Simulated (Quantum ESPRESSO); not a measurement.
## A series of single points on Sb₂Pt

System: Sb₂Pt (Pa-3, 12 atoms in the cell).
Method: Kohn-Sham DFT of a periodic cell, PBE, SSSP 1.3 efficiency PBE, no spin polarisation (Quantum ESPRESSO 7.5).

The 7 runs differ only in the geometry, by an even scaling of the cell at fixed fractional positions. The structure derives from an entry of the Crystallography Open Database.

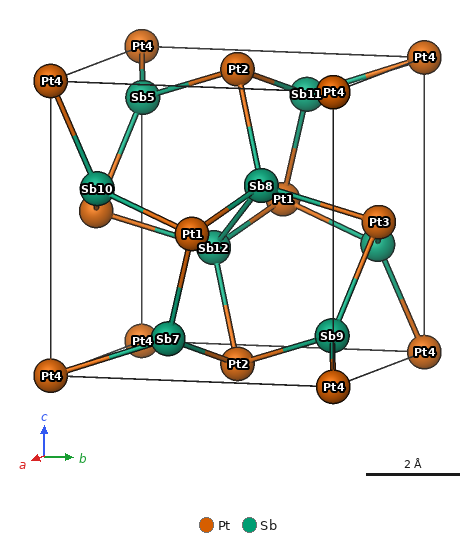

Figure 1. The structure of run 4 (ball-and-stick view of the cell of the calculation, seen slightly off an axis; atoms are numbered from 1 in the order of the input). An atom can appear more than once, as a periodic image.

**Input of run 4**
```
&CONTROL
  calculation = 'scf'
  prefix = 'pwscf'
  outdir = './tmp'
  pseudo_dir = './pseudo'
  tstress = .true.
  disk_io = 'nowf'
/
&SYSTEM
  ibrav = 0
  nat = 12
  ntyp = 2
  ecutwfc = 55
  ecutrho = 440
  nbnd = 115
  occupations = 'smearing'
  smearing = 'fd'
  degauss = 0.00367493
/
&ELECTRONS
  conv_thr = 2.4d-09
  electron_maxstep = 120
  mixing_beta = 0.5
/
ATOMIC_SPECIES
Pt   195.0840 pt_pbe_v1.4.uspp.F.UPF
Sb   121.7600 sb_pbe_v1.4.uspp.F.UPF
CELL_PARAMETERS angstrom
   6.4423000000    0.0000000000    0.0000000000
   0.0000000000    6.4423000000    0.0000000000
   0.0000000000    0.0000000000    6.4423000000
ATOMIC_POSITIONS crystal
Pt     0.0000000000    0.5000000000    0.5000000000
Pt     0.5000000000    0.5000000000    0.0000000000
Pt     0.5000000000    0.0000000000    0.5000000000
Pt     0.0000000000    0.0000000000    0.0000000000
Sb     0.3753000000    0.1247000000    0.8753000000
Sb     0.1247000000    0.8753000000    0.3753000000
Sb     0.8753000000    0.3753000000    0.1247000000
Sb     0.6247000000    0.6247000000    0.6247000000
Sb     0.6247000000    0.8753000000    0.1247000000
Sb     0.8753000000    0.1247000000    0.6247000000
Sb     0.1247000000    0.6247000000    0.8753000000
Sb     0.3753000000    0.3753000000    0.3753000000
K_POINTS automatic
4 4 4 0 0 0
```

Command:
```bash
OMP_NUM_THREADS=1 mpirun -n 2 pw.x -nk 2 -in pw.in > pw.out
```

Run 3 differs from it as follows:
```diff
-   6.4423000000    0.0000000000    0.0000000000
-   0.0000000000    6.4423000000    0.0000000000
-   0.0000000000    0.0000000000    6.4423000000
+   6.3990617845    0.0000000000    0.0000000000
+   0.0000000000    6.3990617845    0.0000000000
+   0.0000000000    0.0000000000    6.3990617845
```

**Results, with one run withheld**

| run | volume per atom (Å³) | free energy per atom, from the lowest run given (meV) | pressure (GPa) |
| --- | --- | --- | --- |
| 1 | 20.944 | 114.35 | 16.03 |
| 2 | 21.390 | 74.78 | 12.40 |
| 3 | 21.836 | ? | ? |
| 4 | 22.281 | 23.02 | 6.34 |
| 5 | 22.727 | 8.86 | 3.79 |
| 6 | 23.173 | 1.42 | 1.50 |
| 7 | 23.618 | 0.00 | −0.54 |

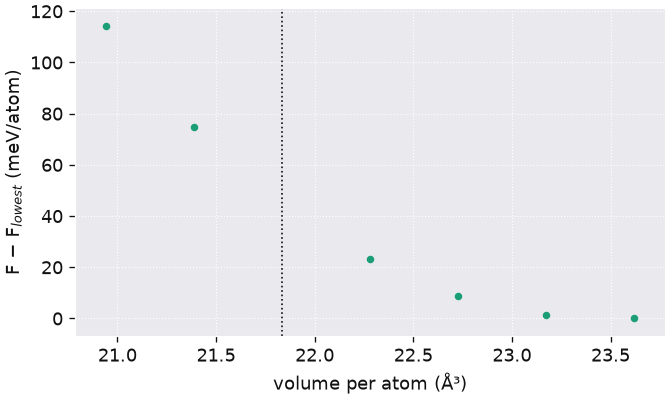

Figure 2. Free energy per atom of the runs given; the dotted line marks run 3.

Fit the runs given and predict run 3.

A cubic polynomial in V^(−2/3) (the Birch–Murnaghan form), fitted to the 6 runs given, misses them by under 0.01 meV per atom. With x = V^(−2/3) − 0.12614 Å⁻², it reads F = 21.442 + 10184 x + 1.2183e+06 x² + 4.3491e+06 x³ (meV per atom). At run 3 it gives 44.66 meV per atom, and the run itself gives 44.69. The slope of the fit gives a pressure −dF/dV of 9.25 GPa there, and the run prints 9.19 GPa. The two needn't agree exactly: the fit is approximate, and the printed stress carries an error of its own. The fit has its minimum at 23.507 Å³ per atom, where V d²F/dV² gives 105 GPa. Cell shape and fractional positions are held, so this is the stiffness under even scaling; the relaxed bulk modulus wasn't computed.

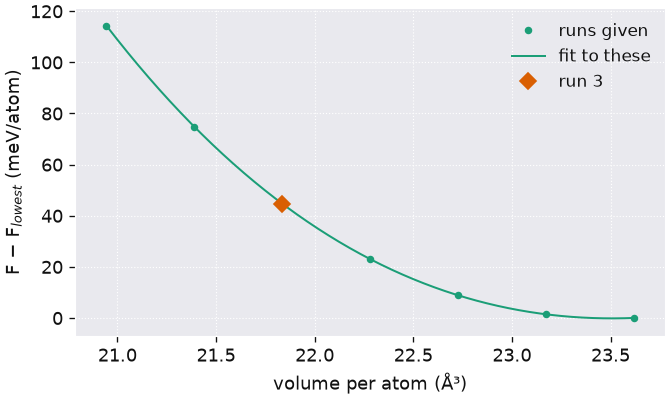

Figure 3. The fit and the withheld run.

**Some lines of the output (run 3)**
```
[...]
     total energy              =   -2322.69552556 Ry
     total energy              =   -2322.74202227 Ry
     total energy              =   -2322.76048030 Ry
     total energy              =   -2322.77206250 Ry
     total energy              =   -2322.77211780 Ry
     total energy              =   -2322.77216266 Ry
     total energy              =   -2322.77216631 Ry
     total energy              =   -2322.77216636 Ry
     total energy              =   -2322.77216637 Ry
     the Fermi energy is    15.0356 ev
!    total energy              =   -2322.77216637 Ry
     The total energy is F=E-TS. E is the sum of the following terms:
     Computing stress (Cartesian axis) and pressure
          total   stress  (Ry/bohr**3)                   (kbar)     P=       91.94
```

Notes on the run: negative rho. Spin–orbit coupling is left out, which matters for Pt.

Run times: 7 timed runs behind this (PBE single point; inputs of 12 atoms) needed 4.3 to 5.2 min of wall time each (median 5 min), on 2 MPI ranks of Intel Xeon Platinum 8259CL (Skylake/Cascade Lake). The hosts were shared with other jobs.
